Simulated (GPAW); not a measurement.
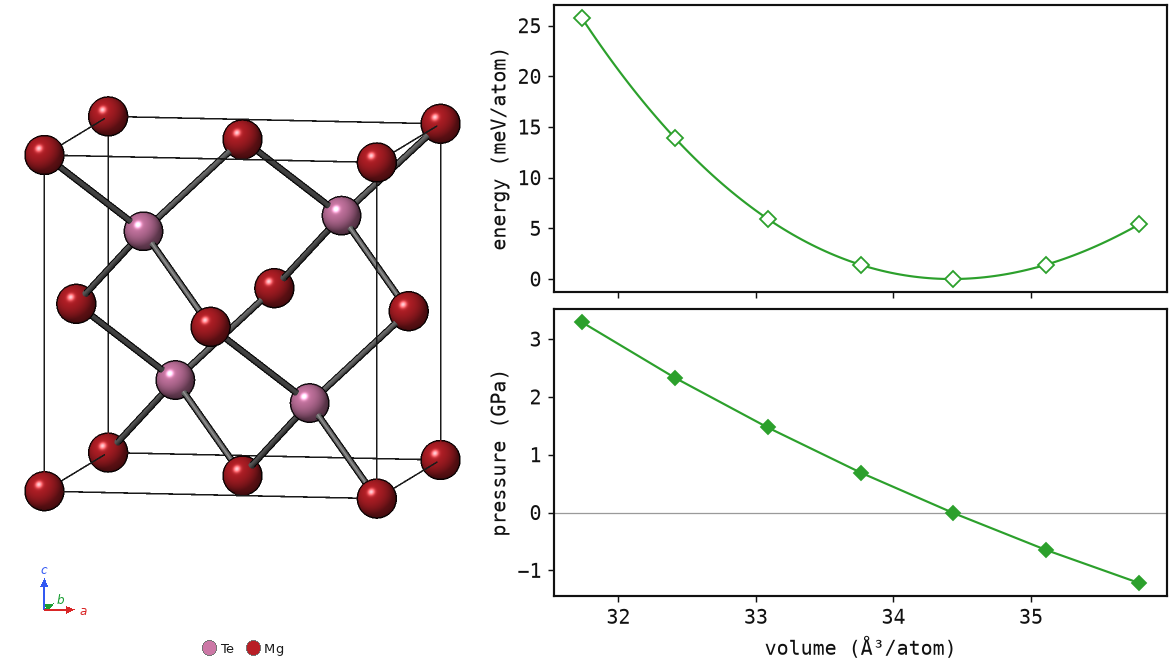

Computed with GPAW 26.7.0: PAW DFT in plane waves, on a grid or in atomic orbitals, no spin polarisation; energies at scaled volumes of the given cell, shape and fractions fixed, counted from the fit's minimum, third-order Birch-Murnaghan fit. Level: PBE.

- k mesh: 7×7×7
- occupations: Fermi–Dirac
- smearing width: 0.05 eV
- potentials: GPAW PAW data sets (gpaw data 1.2.1)
- wave cutoff: 800 eV
- program settings: basis pw

Cell as given: a = 4.571 Å, b = 4.571 Å, c = 4.571 Å, α = 60.00°, β = 60.00°, γ = 60.00°; 2 atoms.

**Figure.** Energy and pressure against volume for MgTe, space group F-43m (No. 216). The conventional cell is drawn beside the plot.

A third-order Birch–Murnaghan fit gives V0 = 34.42 Å³/atom, B0 = 34.2 GPa and B′ = 4.1. The energy is 25.72 meV/atom at volume 31.74 Å³/atom and 5.39 meV/atom at 35.79 Å³/atom; the lowest computed point is at volume 34.44 Å³/atom (0.00 meV/atom), in a single well. The pressure falls from 3.29 GPa at volume 31.74 Å³/atom to −1.22 GPa at 35.79 Å³/atom, and changes sign near 34.43 Å³/atom.

The PBE equation of state behind this (2 atoms in its input) needed 2.6 min on one thread of Intel Xeon Platinum 8259CL (Skylake/Cascade Lake). The host was shared, so the time is rough.
